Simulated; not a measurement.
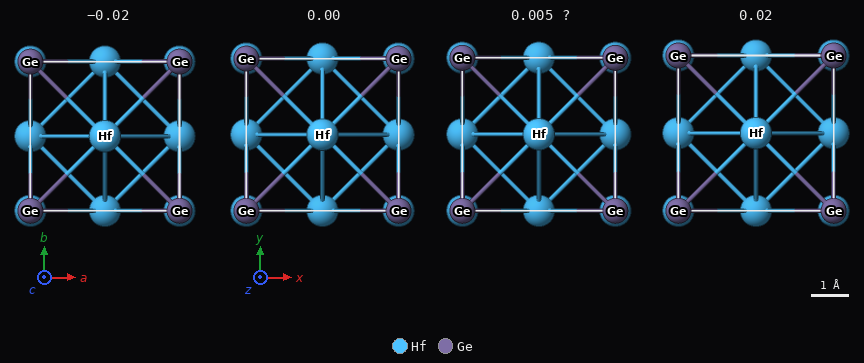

Solid Hf3Ge (I4/mmm): the cell is strained equally along x and y, with the atoms kept at their fractional coordinates. x, y and z are the Cartesian axes of the input. A ball-and-stick model of the conventional cell (2 times the calculation's cell), seen along the c axis. Lengths and directions refer to the drawn axes.

The calculation used DFT PBEsol, scalar-relativistic, plane waves, PAW. Settings: plane-wave cutoff 420 eV; k-point mesh 16 × 16 × 16; occupations gaussian; smearing width 0.15 eV; no spin polarisation. Energies (free energies at the smearing named) are counted from the relaxed crystal.

| strain | ΔE (meV/atom) |
| --- | --- |
| −0.020 | 15.4 |
| −0.010 | 3.8 |
| 0.000 | 0.0 |
| 0.005 | ? |
| 0.015 | 7.9 |
| 0.020 | 13.8 |

> One row is withheld. What is its energy?

A straight line between the two neighbours gives 2.6 meV/atom. A cubic through the four nearest rows (−0.010, 0.000, 0.015, 0.020) gives, with Lagrange weights, (−0.1000)(3.8) + (0.7500)(0.0) + (0.6000)(7.9) + (−0.2500)(13.8) = 0.9 meV/atom. The calculation gives 0.9 meV/atom, so the cubic is right to the digits shown and the straight line 1.7 meV/atom too high, as the curve bends upwards here.

The whole profile:

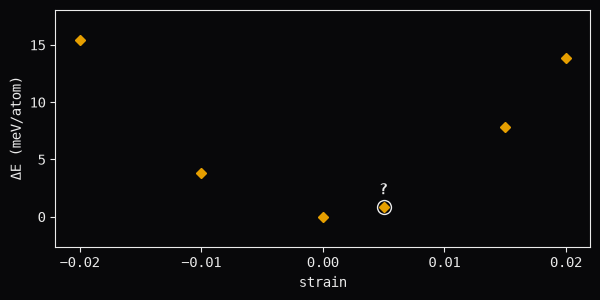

Time and hardware: 6 of the runs behind this (PBEsol single point; inputs of 4 atoms) took 93 s to 2.1 min of wall time each (median 98 s), on one thread of Arm Neoverse V1. Launch command: `dft run input.yaml --threads 1 --pin off --max-ram 2560MiB --backend cpu --events-out ev --progress --plain --runs-dir out`. The hosts were shared, so the times are rough. The program was a development build.
